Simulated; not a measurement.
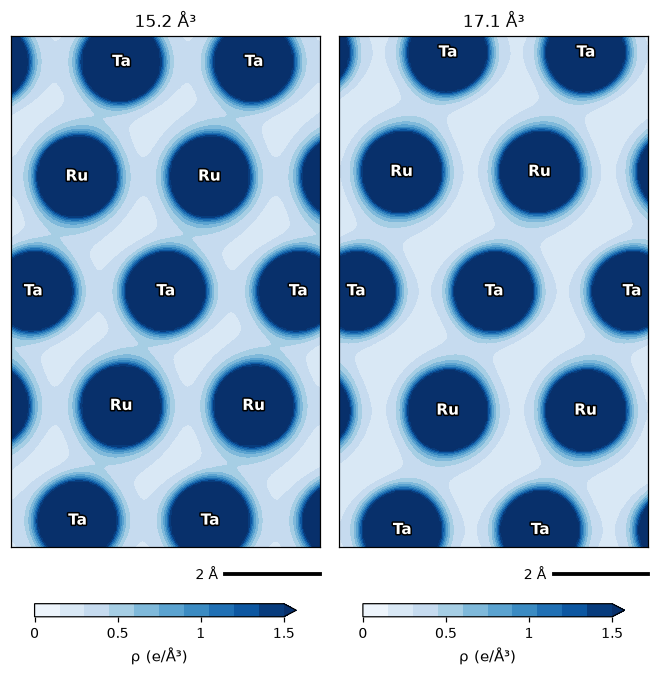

TaRu. The valence pseudo-density of cells scaled evenly to different volumes (given per atom above each panel), on the (011) plane of each (indices in the axes of the cell below), at one length scale and on one colour scale.

A structure from a database of computed crystals, not necessarily the ambient phase.

The calculation used Kohn-Sham DFT of a periodic cell, PBEsol, built-in PAW.

Core electrons are frozen (PAW), and the valence fields are smoothed inside the atomic spheres.

The largest cell:

```
Ta Ru
1.0
     1.68656   -2.38754    0.00000
     1.68656    2.38754    0.00000
     0.00000    0.00000    4.24406
Ta Ru
1 1
Direct
  0.50000 0.50000 0.50000
  0.00000 0.00000 0.00000
```

| volume (Å³/atom) | Ta–Ru contact in the plane (Å) | ρ at its midpoint (e/Å³) | pressure (GPa) | 
| --- | --- | --- | --- |
| 15.16 | 2.604 | 0.456 | 7.2 | 
| 16.12 | 2.658 | ? | ? | 
| 17.09 | 2.711 | 0.387 | −20.2 | 

Q: What values belong in the row with question marks?

A: Over the known rows ln ρ falls by 1.53 per Å of Ta–Ru distance (the line through the two), which gives 0.420 e/Å³ at 2.658 Å; the calculation gives 0.419 e/Å³. For the pressure, a straight line in volume between the neighbouring rows gives −6.4 GPa; the calculation gives −8.7, lower because pressure rises ever faster on compression.

Timing: 3 timed runs behind this (PBEsol single point; inputs of 2 atoms) took 14 to 17 s of wall time each, on 2 threads of Intel Xeon at 2.5 GHz (Skylake/Cascade Lake). Launch command: `dft run input.yaml --threads 2 --pin off --max-ram 5632MiB --backend cpu --events-out ev --progress --plain --runs-dir out`. The hosts were shared, so the times are rough. The program was a development build.
